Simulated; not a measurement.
**C₉O: single-point calculation (part 2 of 2)**

The same run, continued: C₉O (slab, 20 atoms in the cell); DFT PBE+D3(BJ), scalar-relativistic, plane waves, PAW, spin-polarised; cutoff 420 eV, 3×3×1 k-mesh, Gaussian smearing of 0.05 eV, collinear spins. The structure derives from an entry of the Crystallography Open Database. It belongs to a series of runs on one base structure; here: the whole at its places in the relaxed adsorbed structure.

**Output, continued**
```
--- Forces (eV/Å), atoms counted from 1 ---
  atom   1  C      0.00343038    -0.00097507    -0.00388885
  atom   2  C      0.00213532    -0.00300304     0.00030171
  atom   3  C      0.00081489    -0.00042411     0.00038014
  atom   4  C      0.00347953    -0.00178462    -0.00000369
  atom   5  C     -0.00256813    -0.00202574     0.00003972
  atom   6  C      0.00123354     0.00311648    -0.00074979
  atom   7  C     -0.00027289    -0.00101214     0.00025774
  atom   8  C      0.00394597    -0.00073163    -0.00008100
  atom   9  C      0.00214071     0.00169995     0.00100102
  atom  10  C     -0.00358386    -0.00115370    -0.00022509
  atom  11  C     -0.00041989     0.00109943    -0.00073202
  atom  12  C     -0.00329294    -0.00166140     0.00000127
  atom  13  C      0.00164169     0.00252893    -0.00000792
  atom  14  C     -0.00270201     0.00306865     0.00001176
  atom  15  C      0.00001772    -0.00415399     0.00110056
  atom  16  C     -0.00116699     0.00145411     0.00019655
  atom  17  C     -0.00067582     0.00005616     0.00016798
  atom  18  C     -0.00116821     0.00171461     0.00479861
  atom  19  O      0.00332332     0.00420443    -0.00021936
  atom  20  O     -0.00634751    -0.00204128    -0.00244570
  max |Σ_I F_I| component: 9.64e-5 eV/Å
--- Band table (eV; the first three rows and the last of 10) ---
  k-point 0 ↑: bands = ["-29.8773", "-21.6537", "-19.0753", "-19.0729", "-19.0708", "-19.0704", "-19.0679", "-19.0669", "-17.9733", "-14.7484", "-14.7470", "-14.7182", "-14.7144", "-12.7015", "-12.6988", "-11.7723", "-11.7721", "-11.7695", "-11.7679", "-11.7643", "-11.7635", "-10.8442", "-10.7131", "-10.7025", "-9.6999", "-7.9306", "-7.9293", "-7.9228", "-7.9220", "-7.9195", "-7.9186", "-6.7568", "-6.7482", "-6.7431", "-6.7407", "-6.7396", "-6.7236", "-5.1835", "-5.1609", "-4.2382", "-4.2031", "-2.1700", "-2.1626", "-2.0634", "-2.0598", "1.2478", "1.9638", "2.5239", "2.7844", "2.7897", "2.7920", "2.7951", "2.7977", "2.8022", "3.5670", "4.0832", "4.2410", "4.5910", "4.6734", "4.6780", "4.7079", "4.9621", "5.1432"]
  k-point 1 ↑: bands = ["-29.8773", "-21.3625", "-20.4946", "-19.6395", "-19.6341", "-17.9909", "-17.9631", "-17.9446", "-17.1671", "-16.3917", "-16.3867", "-14.5131", "-13.9271", "-13.9217", "-13.0562", "-13.0508", "-11.2908", "-11.2837", "-10.8402", "-10.7096", "-10.7032", "-10.2963", "-10.2900", "-9.3645", "-9.1614", "-9.1540", "-8.8416", "-8.4859", "-8.3541", "-8.2808", "-8.2740", "-7.3736", "-7.3615", "-6.8975", "-6.2939", "-5.7396", "-5.5584", "-5.5416", "-4.9110", "-4.2484", "-4.2192", "-3.9151", "-3.8773", "-0.4069", "-0.3996", "0.1029", "1.2019", "1.2097", "1.6285", "2.3308", "2.7879", "2.9399", "3.4574", "3.7925", "3.8784", "4.0321", "4.0388", "4.1083", "4.1821", "4.4645", "4.5152", "4.7627", "5.2073"]
  k-point 2 ↑: bands = ["-29.8773", "-21.3625", "-20.4944", "-19.6387", "-19.6352", "-17.9923", "-17.9606", "-17.9463", "-17.1665", "-16.3900", "-16.3876", "-14.5082", "-13.9271", "-13.9250", "-13.0569", "-13.0545", "-11.2869", "-11.2843", "-10.8392", "-10.7094", "-10.7029", "-10.3015", "-10.2974", "-9.3666", "-9.1554", "-9.1540", "-8.8324", "-8.4938", "-8.3586", "-8.2716", "-8.2681", "-7.3668", "-7.3568", "-6.9089", "-6.2795", "-5.7549", "-5.5546", "-5.5458", "-4.9280", "-4.2418", "-4.2266", "-3.9096", "-3.8689", "-0.4059", "-0.4028", "0.1105", "1.2023", "1.2063", "1.6063", "2.2946", "2.7295", "2.9298", "3.4074", "3.8767", "3.8921", "4.0286", "4.0373", "4.1199", "4.2093", "4.4745", "4.6120", "4.8667", "5.1557"]
  k-point 4 ↓: bands = ["-28.7168", "-21.3609", "-20.4929", "-19.6364", "-19.6339", "-17.9616", "-17.9595", "-17.1657", "-16.3905", "-16.3876", "-16.2297", "-14.5117", "-13.9268", "-13.9191", "-13.0556", "-13.0488", "-11.2900", "-11.2819", "-10.2959", "-10.2891", "-9.9504", "-9.4284", "-9.1614", "-9.1524", "-8.9334", "-8.8821", "-8.8385", "-8.4856", "-8.3125", "-8.2802", "-8.2719", "-7.3676", "-7.3460", "-6.8974", "-6.2919", "-5.7398", "-5.5479", "-5.5355", "-4.8976", "-3.9264", "-3.9107", "-2.0182", "-2.0117", "-0.4003", "-0.3930", "0.1081", "1.2066", "1.2151", "1.6678", "2.4249", "2.8515", "2.9636", "3.5963", "3.8936", "3.9165", "4.0398", "4.0437", "4.1379", "4.2160", "4.5252", "4.6175", "4.8017", "5.2770"]
--- Löwdin populations: 20 sites ---
  site symbol       q [e]    m [muB]
     0      C      3.9540    -0.0399
     1      C      3.9527    -0.0361
     2      C      3.9536    -0.0387
     3      C      3.9530    -0.0350
     4      C      3.9538    -0.0385
     5      C      3.9547    -0.0398
     6      C      3.9539    -0.0386
     7      C      3.9544    -0.0397
     8      C      3.9517    -0.0330
     9      C      3.9553     0.0370
    10      C      3.9554     0.0417
    11      C      3.9556     0.0400
    12      C      3.9555     0.0410
    13      C      3.9556     0.0398
    14      C      3.9545     0.0398
    15      C      3.9562     0.0400
    16      C      3.9563     0.0375
    17      C      3.9560     0.0407
    18      O      5.9755     0.9677
    19      O      5.9750     0.9683
  spilling = 0.010326 (of n_electrons = 84.000000)
```

**File populations.tsv**
```
# site	symbol	l	j	q_up	q_dn
# orbitals = lowdin
# n_electrons = 84.000000
# spilling = 0.010326
0	C	0_2S	-	0.452989	0.455201
0	C	1_2P	-	1.504077	1.541758
1	C	0_2S	-	0.453157	0.455230
1	C	1_2P	-	1.505115	1.539149
2	C	0_2S	-	0.453036	0.455199
2	C	1_2P	-	1.504433	1.540958
3	C	0_2S	-	0.453301	0.455308
3	C	1_2P	-	1.505725	1.538670
4	C	0_2S	-	0.453026	0.455165
4	C	1_2P	-	1.504626	1.540985
5	C	0_2S	-	0.452948	0.455153
5	C	1_2P	-	1.504500	1.542114
6	C	0_2S	-	0.453101	0.455255
6	C	1_2P	-	1.504502	1.540994
7	C	0_2S	-	0.453019	0.455210
7	C	1_2P	-	1.504303	1.541841
8	C	0_2S	-	0.453357	0.455240
8	C	1_2P	-	1.506020	1.537103
9	C	0_2S	-	0.454910	0.452857
9	C	1_2P	-	1.541245	1.506300
10	C	0_2S	-	0.455184	0.452932
10	C	1_2P	-	1.543367	1.503882
11	C	0_2S	-	0.455114	0.452932
11	C	1_2P	-	1.542685	1.504847
12	C	0_2S	-	0.455152	0.452931
12	C	1_2P	-	1.543127	1.504320
13	C	0_2S	-	0.455074	0.452899
13	C	1_2P	-	1.542602	1.504990
14	C	0_2S	-	0.455035	0.452812
14	C	1_2P	-	1.542126	1.504517
15	C	0_2S	-	0.455018	0.452853
15	C	1_2P	-	1.543086	1.505254
16	C	0_2S	-	0.455068	0.452989
16	C	1_2P	-	1.541853	1.506396
17	C	0_2S	-	0.454952	0.452768
17	C	1_2P	-	1.543426	1.504902
18	O	0_2S	-	0.906105	0.896150
18	O	1_2P	-	2.565472	1.607747
19	O	0_2S	-	0.906097	0.896151
19	O	1_2P	-	2.565562	1.607189
```

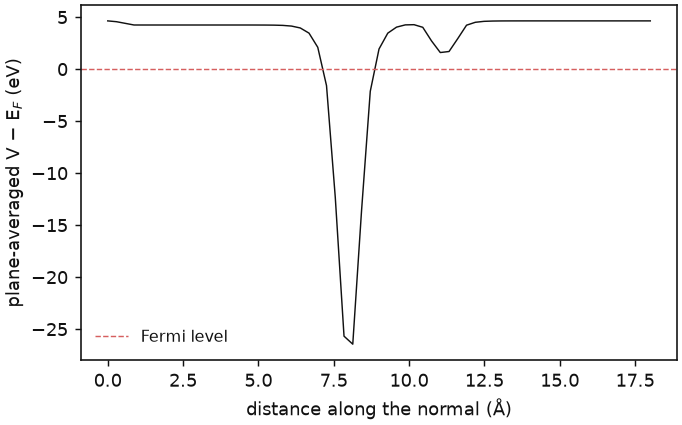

Plane average of the electrostatic potential energy of an electron across the cell, from the Fermi level. The vacuum level lies 4.64 eV above the Fermi level on the upper side and 4.24 eV on the lower.

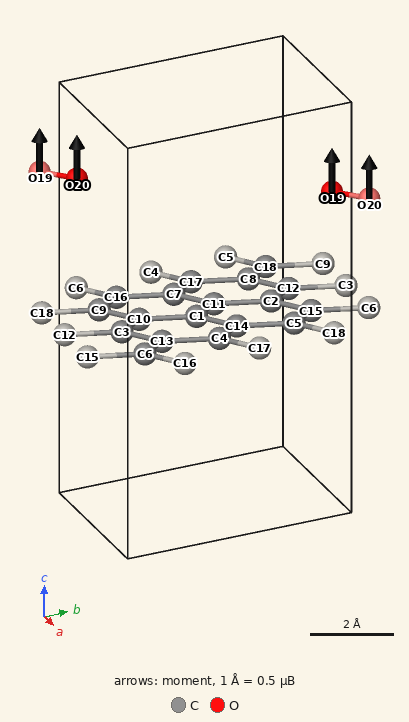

Magnetic moments of the sites as black arrows (ball-and-stick view of the cell of the calculation, with the vacuum cut short, seen slightly off an axis; neighbours outside the cell are drawn fainter; atoms are numbered from 1 in the order of the input); small moments hardly show. The run is collinear, so the axis drawn is arbitrary. Site moments: O19, O20 (0.54 μB). They are counted near the atoms and needn't add up to the moment of the cell.

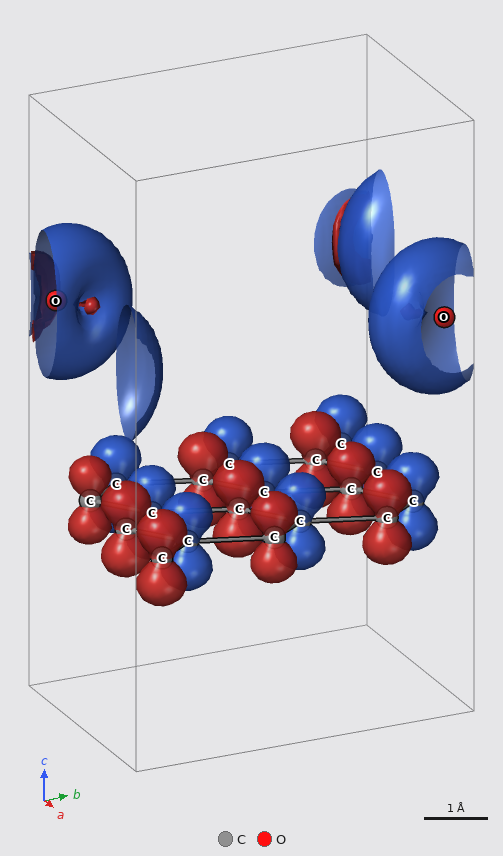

Isosurfaces of the spin density at +0.015 (blue) and −0.015 e/Å³ (red), seen slightly off an axis. Sticks mark near contacts. The cell of the calculation (20 atoms) carries 2.0 μB net. The fields are those of the smooth PAW valence density.

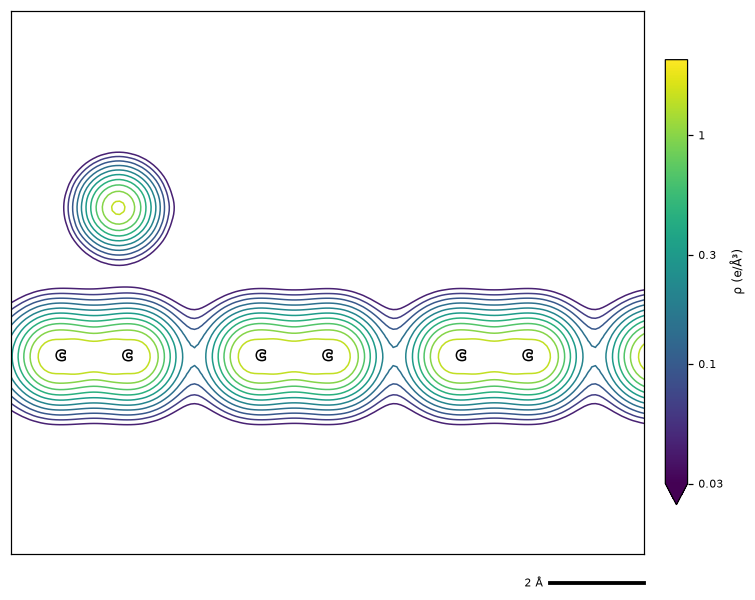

Valence charge density (pseudo) on the (110) plane of the calculation cell, a cut from vacuum to vacuum. The section cuts through C sites. C–C (1.42 Å): ρ at the midpoint is about 2 e/Å³. The density dies away to nearly zero in the vacuum.

This output came from the following input.

**Input**
```yaml
crystal:
  lattice:
    - [7.3951485247, 0.0, 0.0]
    - [-3.6975742623, 6.4043864871, 0.0]
    - [0.0, 0.0, 18.1481100066]
  atoms:
    - { symbol: C, position: [0.5555555556, 0.4444444444, 0.440817253] }
    - { symbol: C, position: [0.5555830076, 0.7778634372, 0.4407504924] }
    - { symbol: C, position: [0.5555901968, 0.1111917786, 0.4407646291] }
    - { symbol: C, position: [0.888869614, 0.4444971742, 0.4408051814] }
    - { symbol: C, position: [0.8889816553, 0.777857769, 0.4405897962] }
    - { symbol: C, position: [0.8889070974, 0.1111186353, 0.4407095844] }
    - { symbol: C, position: [0.2222714393, 0.444500133, 0.440805686] }
    - { symbol: C, position: [0.2222251924, 0.7777953658, 0.4406888551] }
    - { symbol: C, position: [0.2222069734, 0.1111402064, 0.4405978357] }
    - { symbol: C, position: [0.444639601, 0.2223894963, 0.4407288307] }
    - { symbol: C, position: [0.4445749884, 0.5556708874, 0.4408150186] }
    - { symbol: C, position: [0.4446154556, 0.8890066942, 0.4407559267] }
    - { symbol: C, position: [0.7778818472, 0.2223166605, 0.440806841] }
    - { symbol: C, position: [0.7779341933, 0.5556497634, 0.440763813] }
    - { symbol: C, position: [0.7779617581, 0.8890567042, 0.4406461042] }
    - { symbol: C, position: [0.1112465162, 0.2223072476, 0.4406706602] }
    - { symbol: C, position: [0.1113021139, 0.555717872, 0.4407913573] }
    - { symbol: C, position: [0.1112097688, 0.8889632679, 0.4404624123] }
    - { symbol: O, position: [-0.06529179, 0.9330630047, 0.6146499547], spin: 0.6 }
    - { symbol: O, position: [0.1252521679, 1.0413727075, 0.6157228048], spin: 0.6 }
basis:
  ecutwfc: 420
kpoints:
  mp_grid: { grid: [3, 3, 1] }
hamiltonian:
  xc: pbe
  dispersion: d3bj
scf:
  occupations: { method: gaussian, width: 0.05 }
output:
  forces: true
  eigenvalues: true
  populations: true
  write_density: true
  volumetric_format: npy
magnetization:
  spin_polarized: true
efield:
  axis: 3
  dipole_correction: true
  ramp_width: 0.04
```

Launched with:
```bash
dft run input.yaml --threads 2 --pin off --max-ram 5120MiB --backend cpu --events-out ev --progress --plain --runs-dir out
```

**Key numbers**

| quantity | value |
| --- | --- |
| outcome | converged |
| electrons treated | 84 |
| free energy | −5648.4900 eV |
| work function, top face | 4.64 eV |
| work function, bottom face | 4.24 eV |
| Fermi energy | −2.125 eV |
| gap on the k-point mesh | 0.08 eV |
| net moment of the cell | 1.96 μB |
| integrated absolute moment | 2.54 μB |
| work function (upper face) | 4.64 eV |
| largest force (length of the vector) | 0.007 eV/Å |
| hardware | 2 threads of Arm Neoverse V1, 24 GiB of memory available, shared host |
| wall time | 96 s (CPU time 3.1 min) |
| peak memory | 1.2 GiB |

Warnings of the run: the state was not tested for a lower one.
